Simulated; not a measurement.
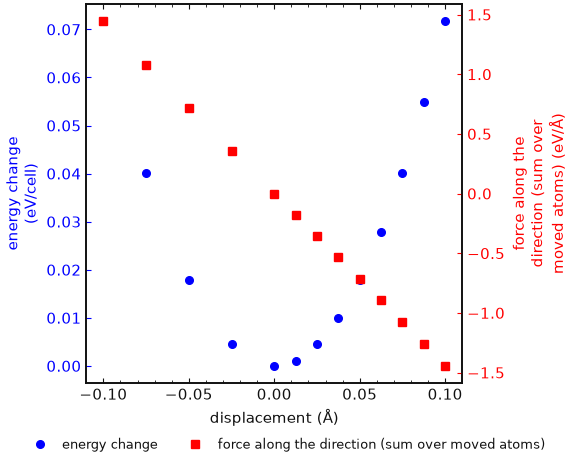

How it was computed, with an electronic-structure code: all atoms of one element of a crystal moved along a line, all else fixed, by plane-wave density functional theory with PAW datasets, free energies less that of the undisturbed cell; scalar-relativistic. Level: r2SCAN, no spin polarisation.

- wave cutoff: 350 eV
- k mesh: 4×4×2
- occupations: Gaussian
- smearing width: 0.05 eV
- k shift: (0, 0, 0) (mesh steps)
- start: as given
- moved element: Se
- direction: (0, 0, −1) (Cartesian unit vector)

Starting cell:
```xyz
4
Lattice="4.2853 0.0000 0.0000 0.0000 4.2853 0.0000 0.0000 0.0000 10.9907" Properties=species:S:1:pos:R:3 pbc="T T T"
Sn    2.1427    0.0000    4.0911
Sn    0.0000    2.1427    6.8996
Se    2.1427    0.0000    6.7707
Se    0.0000    2.1427    4.2200
```

Figure. Energy change and force along the direction (sum over moved atoms) against displacement for SnSe, space group P4/nmm (No. 129).

The points at displacement −0.075, −0.025, 0.05 and 0.1 follow from computed ones by symmetry.

The energy rises on both sides of the starting structure, which is therefore the lowest of these points. The energy change is 0.0717 eV/cell at displacement −0.1000 Å and 0.0717 eV/cell at 0.1000 Å; the lowest computed point is at displacement 0.0000 Å (0.0000 eV/cell), and no other minimum shows. The force along the direction (sum over moved atoms) falls from 1.44 eV/Å at displacement −0.1000 Å to −1.44 eV/Å at 0.1000 Å, and changes sign near 0.000 Å. The harmonic force constant k (E = k x²/2 near the start) is 14.2 eV/Å².

Keep in mind: coarse k mesh; cutoff under the advised one; reference crystal is not relaxed.

Cost: 9 of the runs behind this (r2SCAN single point; inputs of 4 atoms) needed 8.5 to 11 s of wall time each (median 11 s), on one thread of Arm Neoverse V2. Launch command: `dft run input.yaml --threads 1 --pin off --max-ram 2560MiB --backend cpu --events-out ev --progress --plain --runs-dir out`. The hosts were shared with other jobs. The program was a development build.
